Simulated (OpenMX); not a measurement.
**SnS$_{2}$: 7 runs along one coordinate**

System: SnS$_{2}$ (P-3m1, 3 atoms in the cell).
Method: Kohn-Sham DFT of a periodic cell, LDA, OpenMX 2013 LDA set, no spin polarisation (OpenMX 3.8.5).

The 7 runs differ only in the geometry, by an even scaling of the cell at fixed fractional positions. The structure derives from an entry of the Crystallography Open Database.

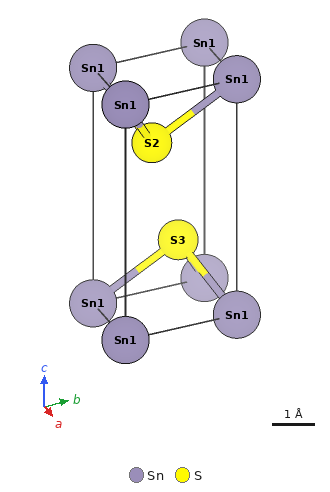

Figure 1. The structure of run 4 (ball-and-stick view of the cell of the calculation, seen slightly off an axis; atoms are numbered from 1 in the order of the input). An atom can appear more than once, as a periodic image.

## Input of run 4
```
System.CurrrentDirectory             ./
System.Name                          SnS2
DATA.PATH                            ./DFT_DATA13
level.of.stdout                      1
level.of.fileout                     0
Species.Number                       2
<Definition.of.Atomic.Species
  Sn  Sn7.0-s3p2d2           Sn_CA13
  S   S7.0-s2p2d1f1          S_CA13
Definition.of.Atomic.Species>

Atoms.Number                         3
Atoms.SpeciesAndCoordinates.Unit     FRAC
<Atoms.SpeciesAndCoordinates
    1  Sn    0.0000000000    0.0000000000    0.0000000000   7.000  7.000
    2  S     0.6666666667    0.3333333333    0.7500000000   3.000  3.000
    3  S     0.3333333333    0.6666666667    0.2500000000   3.000  3.000
Atoms.SpeciesAndCoordinates>

Atoms.UnitVectors.Unit               Ang
<Atoms.UnitVectors
     3.6390000000    0.0000000000    0.0000000000
    -1.8195000000    3.1514664444    0.0000000000
     0.0000000000    0.0000000000    5.8680000000
Atoms.UnitVectors>

scf.XcType                           LDA
scf.SpinPolarization                 off
scf.ElectronicTemperature            580.226
scf.energycutoff                     500.0
scf.maxIter                          100
scf.EigenvalueSolver                 band
scf.Kgrid                            9 9 5
scf.Mixing.Type                      rmm-diisk
scf.Init.Mixing.Weight               0.05
scf.Min.Mixing.Weight                0.001
scf.Max.Mixing.Weight                0.3
scf.Mixing.History                   25
scf.Mixing.StartPulay                8
scf.criterion                        1.0e-8
scf.stress.tensor                    on
MD.Type                              nomd
Band.dispersion                      on
Band.Nkpath                          9
<Band.kpath
   17   0.000000  0.000000  0.000000    0.500000  0.000000  0.000000  G M
   10   0.500000  0.000000  0.000000    0.333333  0.333333  0.000000  M K
   20   0.333333  0.333333  0.000000    0.000000  0.000000  0.000000  K G
    9   0.000000  0.000000  0.000000    0.000000  0.000000  0.500000  G A
   17   0.000000  0.000000  0.500000    0.500000  0.000000  0.500000  A L
   10   0.500000  0.000000  0.500000    0.333333  0.333333  0.500000  L H
   20   0.333333  0.333333  0.500000    0.000000  0.000000  0.500000  H A
    9   0.500000  0.000000  0.500000    0.500000  0.000000  0.000000  L M
    9   0.333333  0.333333  0.000000    0.333333  0.333333  0.500000  K H
Band.kpath>
```

Command:
```bash
openmx SnS2.dat -nt 1 > SnS2.std
```

Run 5 has the same physical settings and fractional positions; its lattice vectors (Å) are:
```
   3.663100    0.000000    0.000000
  -1.831550    3.172338    0.000000
   0.000000    0.000000    5.906862
```

## Results, with one run withheld

| run | volume per atom (Å³) | free energy per atom, from the lowest run given (meV) | gap on the mesh (eV) |
| --- | --- | --- | --- |
| 1 | 21.086 | 38.59 | 1.35 |
| 2 | 21.535 | 19.63 | 1.32 |
| 3 | 21.983 | 6.97 | 1.28 |
| 4 | 22.432 | 0.00 | 1.25 |
| 5 | 22.880 | ? | ? |
| 6 | 23.329 | 0.84 | 1.17 |
| 7 | 23.778 | 7.52 | 1.13 |

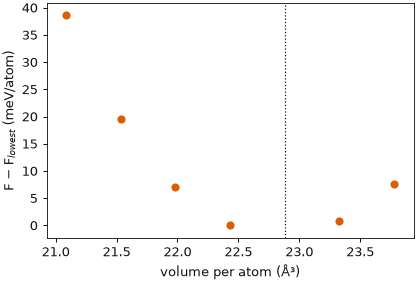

Figure 2. Free energy per atom of the runs given; the dotted line marks run 5.

What should run 5 give?

A cubic polynomial in V^(−2/3) (the Birch–Murnaghan form), fitted to the 6 runs given, misses them by at most 0.03 meV per atom. With x = V^(−2/3) − 0.12613 Å⁻², it reads F = 1.2116 + 3286.8 x + 8.7959e+05 x² + 2.4559e+06 x³ (meV per atom). At run 5 it gives −1.85 meV per atom, and the run itself gives −1.85. The fit has its minimum at 22.833 Å³ per atom, where V d²F/dV² gives 83.4 GPa. Cell shape and fractional positions are held, so this is the stiffness under even scaling; the relaxed bulk modulus wasn't computed and can be far lower in a crystal of layers, chains or molecules like this one. The gap on the mesh goes, without turning, from 1.35 eV in run 1 to 1.13 eV in run 7; run 5 has 1.21 eV. These are gaps of this functional on this mesh, which can miss the band edges; they aren't the measured gap.

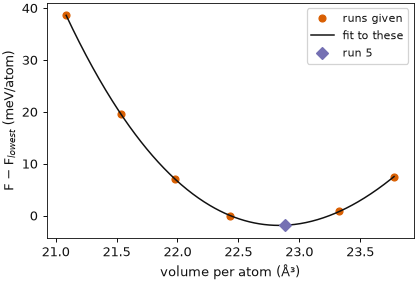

Figure 3. The fit and the withheld run.

## Some lines of the output (run 5)
```
[...]
  Cell_Volume =    463.213840283777 (Bohr^3)
        Total energy (Hartree) at MD = 1
   kloop=0
   kloop=1
   kloop=202
```

Notes: Points of doubt noted for this run: few d functions beyond semicore. With a small basis of atomic orbitals these values can differ much from converged plane-wave results.

Wall time of the runs with 3 atoms in the input: LDA single point (6 runs), 89 s to 1.7 min each; LDA band structure, 1.8 min. They ran on one thread of Arm Neoverse V2. The times give a sense of scale, and aren't a controlled comparison. The hosts were shared with other jobs.
